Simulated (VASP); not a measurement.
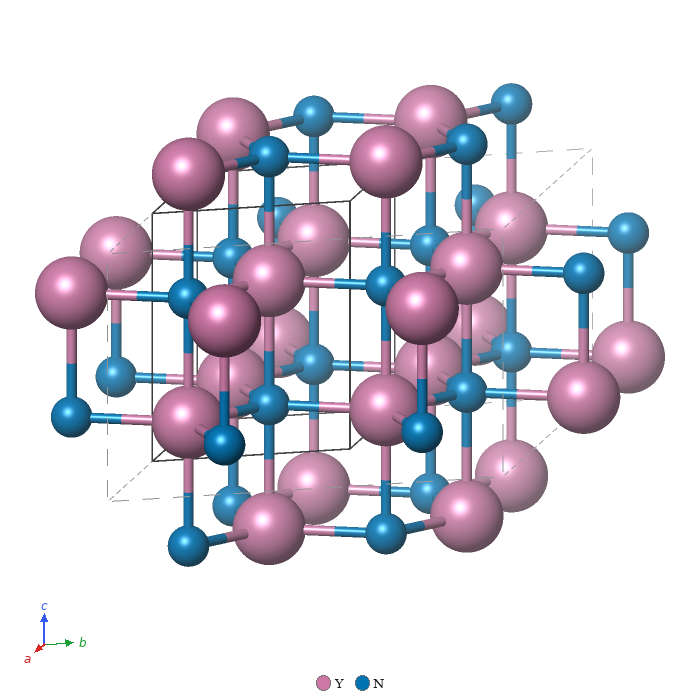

The compound is YN (space group P6_3/mmc, No. 194), taken as a cell listed in the Materials Project, as set up for an electronic-structure calculation.

Bonds are taken as N–Y below 2.8 Å. Atoms with one bond or none are removed and atoms with two bonds are replaced by edges, until no such atom is left.

> What kind of net remains, and which atoms are its nodes?

A uninodal 5-connected, three-periodic net: Y and N are 5-connected nodes.

> Name the underlying net.

It is the bnn net, known from eclipsed honeycomb layers linked along c.

> Is the net interpenetrated?

It is a single net, without interpenetration.

> How many nodes does the smallest cycle have?

Four.

> Give the point symbol of each node (shortest cycle at each angle).

Y and N: 4⁶·6⁴.

The simplified net, drawn on the atoms' positions. Nodes are coloured by element. Short stubs are edges that leave the cut-out.

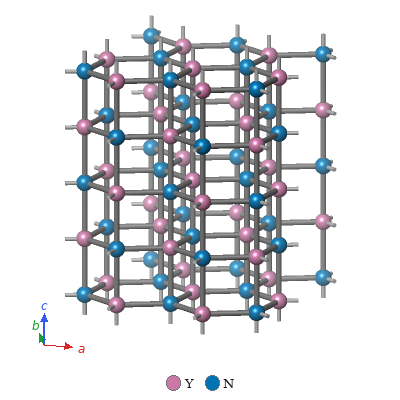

Timing: the PBE single point behind this (4 atoms in its input) needed 42 s of wall time on one MPI rank of AMD EPYC 9R45 (Zen 5). Command: `mpirun -np 1 vasp_std > vasp.out`. The host was shared, so the time is rough.
